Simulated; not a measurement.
The compound is Ga₂AsP (space group R3m, No. 160), taken as coordinates from a relaxation with DFT PBE+D3(BJ), scalar-relativistic, plane waves, PAW.

```
CELL_PARAMETERS angstrom
3.93040 0.00000 0.00000
-1.96520 3.40382 0.00000
0.00000 0.00000 19.26758
ATOMIC_POSITIONS crystal
Ga 0.00000 0.00000 0.00257
Ga 0.33333 0.66667 0.16400
P 0.33333 0.66667 0.04153
As 0.66667 0.33333 0.20856
Ga 0.66667 0.33333 0.33591
Ga 0.00000 0.00000 0.49734
P 0.00000 0.00000 0.37486
As 0.33333 0.66667 0.54190
Ga 0.33333 0.66667 0.66924
Ga 0.66667 0.33333 0.83067
P 0.66667 0.33333 0.70819
As 0.00000 0.00000 0.87523
```

Bonds are taken as As–Ga below 2.8 Å and Ga–P below 2.7 Å. Simplification: prune 0- and 1-connected atoms, fold 2-connected ones into links.

What net does this leave?

The result is a uninodal 4-connected, three-periodic net: Ga, P and As are 4-connected nodes. It is the dia net, known from diamond, zinc blende and cristobalite. It is a single net, without interpenetration.

| node | links | point symbol | coordination sequence |
| --- | --- | --- | --- |
| Ga, P and As | 4 | 6⁶ | 4 12 24 42 64 92 |

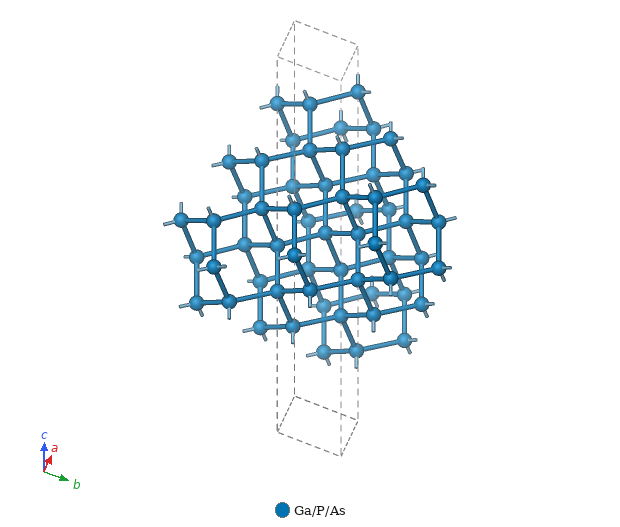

Nodes are coloured by topological kind. Edges to nodes outside the piece are drawn as stubs.

Time and hardware: the PBE+D3(BJ) cell relaxation behind this (4 atoms in its input) took 1.9 min on one thread of Arm Neoverse V1. The command was `dft run input.yaml --threads 1 --pin off --max-ram 2560MiB --backend cpu --events-out ev --progress --plain --runs-dir out`. The host was shared with other jobs. The program was a development build.
